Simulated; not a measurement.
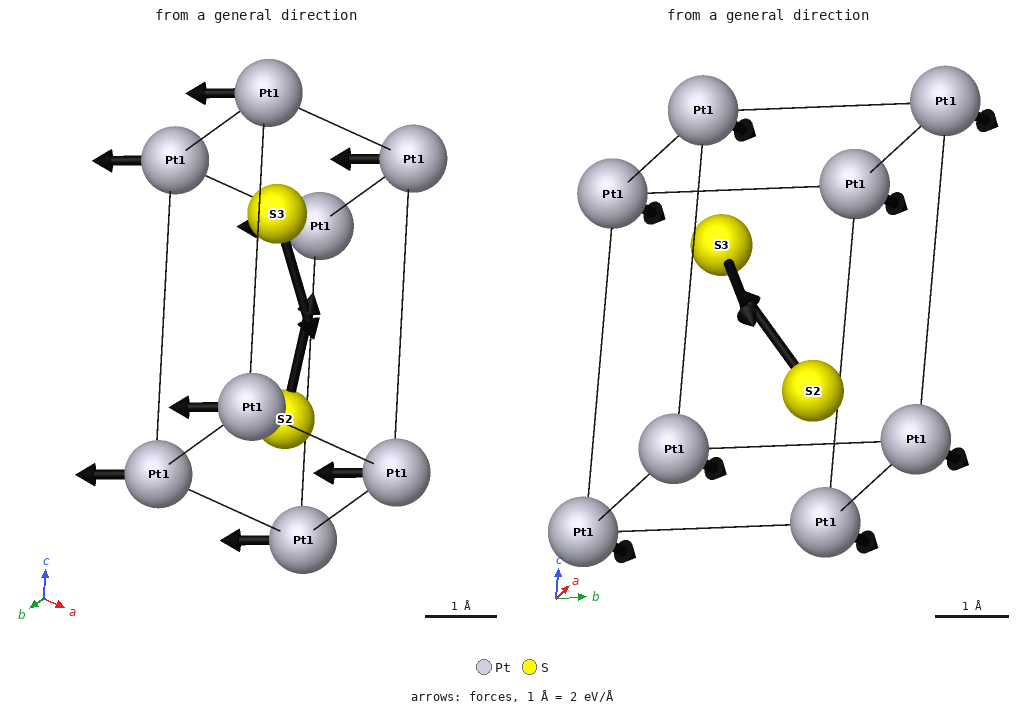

The figure gives a spheres-only picture of the atoms, viewed from two general directions. The lines enclose the cell (the run's own, in a reduced setting); boundary atoms appear with their images. The arrows are the computed forces on the atoms.

System: PtS2. All computed values are from DFT PBE, scalar-relativistic, plane waves, PAW. Settings: a kinetic-energy cutoff of 420 eV, k-points about 0.18 Å⁻¹ apart, Gaussian smearing of 0.05 eV, no spin polarisation.

Are the atoms in equilibrium?

Answer. No. The atoms still feel forces of up to about 3 eV/Å, far above a usual threshold of 0.01 to 0.03 eV/Å.

Which atom carries the strongest force?

Answer. S2 and S3, about 3 eV/Å.

How do the mean forces compare between the elements?

Answer. Mean magnitudes: about Pt 1.5 eV/Å, S 3 eV/Å.

Provenance: a structure as deposited in the Crystallography Open Database. The cell was then strained or its atoms displaced on purpose. A calculation with the program used it as input.

Time and hardware: the PBE single point behind this (3 atoms in its input) took 21 s of wall time on one thread (processor not recorded). Command: `dft run input.yaml --threads 1 --pin off --max-ram 1331MiB --backend cpu --events-out ev --progress --plain --runs-dir out`. The program was a development build.
